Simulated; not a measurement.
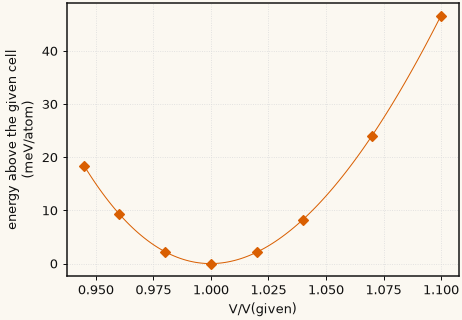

Plotted: energy above the given cell against V/V(given).

Computed with an electronic-structure code: plane-wave density functional theory, PAW datasets, Gaussian smearing 0.05 eV: equation of state, the given cell scaled in volume with shape and atoms relaxed at each volume (as far as symmetry leaves them free); third-order Birch-Murnaghan fit. Level: PBE, no spin polarisation.

Question: For which of these solids was it computed?
A. ZrAl₃, Pm-3m (No. 221), 17.3 Å³/atom
B. SnSb, R-3m (No. 166), 29.7 Å³/atom
C. HfIr₃, Pm-3m (No. 221), 15.6 Å³/atom

Answer: A, ZrAl₃: energy above the given cell from 0.00 meV/atom to 46.67 meV/atom, V0 17.28 Å³/atom, B0 102 GPa. The others give: SnSb, energy above the given cell from 0.00 meV/atom to 8.47 meV/atom, V0 29.69 Å³/atom, B0 51.3 GPa; HfIr₃, energy above the given cell from 0 meV/atom to 113 meV/atom, V0 15.62 Å³/atom, B0 277 GPa.

Timing: 21 of the runs behind this (inputs of 2 to 4 atoms) took 1.3 to 24 s of wall time each (median 2.8 s), on 2 to 4 threads of Arm Neoverse V1 or Arm Neoverse V2. The hosts were shared, and the program was a development build.
